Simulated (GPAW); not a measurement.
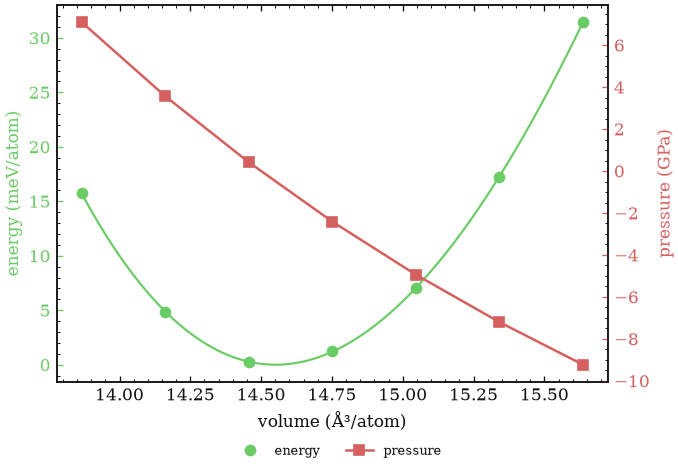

Figure. Energy and pressure against volume for DyN, space group Fm-3m (No. 225).

A third-order Birch–Murnaghan fit gives V0 = 14.55 Å³/atom, B0 = 143 GPa and B′ = 4.7. The energy is 15.77 meV/atom at volume 13.87 Å³/atom and 31.45 meV/atom at 15.64 Å³/atom; the lowest computed point is at volume 14.46 Å³/atom (0.29 meV/atom), in a single well. The pressure falls from 7.10 GPa at volume 13.87 Å³/atom to −9.23 GPa at 15.64 Å³/atom, and changes sign near 14.50 Å³/atom.

How it was computed, with GPAW 26.7.0: PAW DFT in plane waves, on a grid or in atomic orbitals, collinear spins; energies at scaled volumes of the given cell, shape and fractions fixed, counted from the fit's minimum, third-order Birch-Murnaghan fit. Level: PBE, collinear spin.

k mesh 7×7×7; occupations Fermi–Dirac; smearing width 0.05 eV; potentials GPAW PAW data sets (gpaw data 1.2.1); wave cutoff 800 eV; program settings basis pw.

Cell as given: a = 3.468 Å, b = 3.468 Å, c = 3.468 Å, α = 60.00°, β = 60.00°, γ = 60.00°; 2 atoms.

Note: compensation charges of f shells cut short; may lie on a higher state.

The PBE equation of state behind this (2 atoms in its input) took 5.3 min (wall time) on one thread of Arm Neoverse V2. The host was shared, so the time is rough.
